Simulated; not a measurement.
A periodic structure is given below.

```
Al As
1.0
     5.67460    0.00000    0.00000
     0.00000    5.67460    0.00000
     0.00000    0.00000    5.67460
Al As
4 4
Direct
  0.00000 0.00000 0.00000
  0.00000 0.50000 0.50000
  0.50000 0.00000 0.50000
  0.50000 0.50000 0.00000
  0.25000 0.25000 0.75000
  0.25000 0.75000 0.25000
  0.75000 0.25000 0.25000
  0.75000 0.75000 0.75000
```

Summarise the structure in words.

This is AlAs. The structure has F-43m (No. 216) symmetry and a face-centred cubic lattice. The structure is of the kind named zinc blende (sphalerite type). Content of the cell: 4 Al, 4 As (Z = 4). Each Al atom is coordinated by four As in a tetrahedral arrangement at 2.46 Å. Each As atom has four Al in a tetrahedral arrangement at 2.46 Å around it. The bonds build a three-dimensional framework.

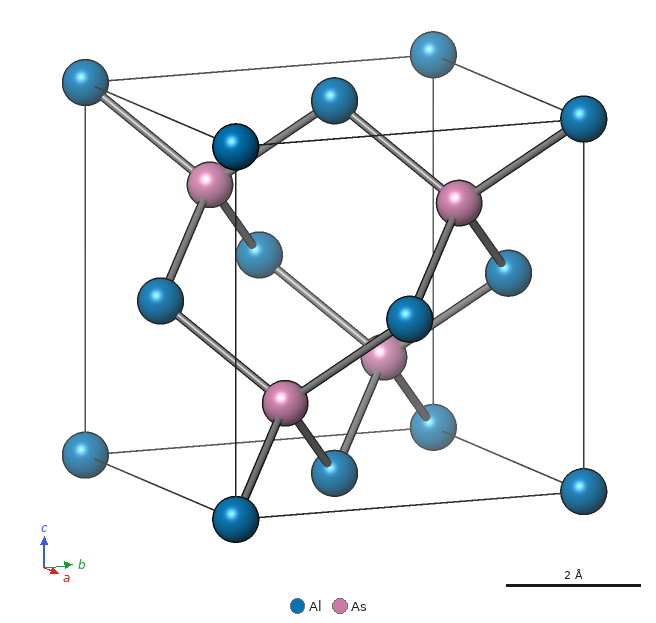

We look at a ball-and-stick model of the crystal slightly off an axis. The edges of the conventional unit cell are marked.

The structure comes from a structure as deposited in the Crystallography Open Database. Earlier steps of the study may have refined or changed the cell and positions. It went into a calculation with the program.

Timing: the PBEsol single point behind this (4 atoms in its input) needed 3.5 s of wall time on 2 threads of Intel Xeon Platinum 8488C (Sapphire Rapids), with a peak memory of 0.44 GiB. Command: `dft run input.yaml --threads 2 --pin off --max-ram 5120MiB --backend cpu --events-out ev --progress --plain --runs-dir out`. The host was shared, and the program was a development build.
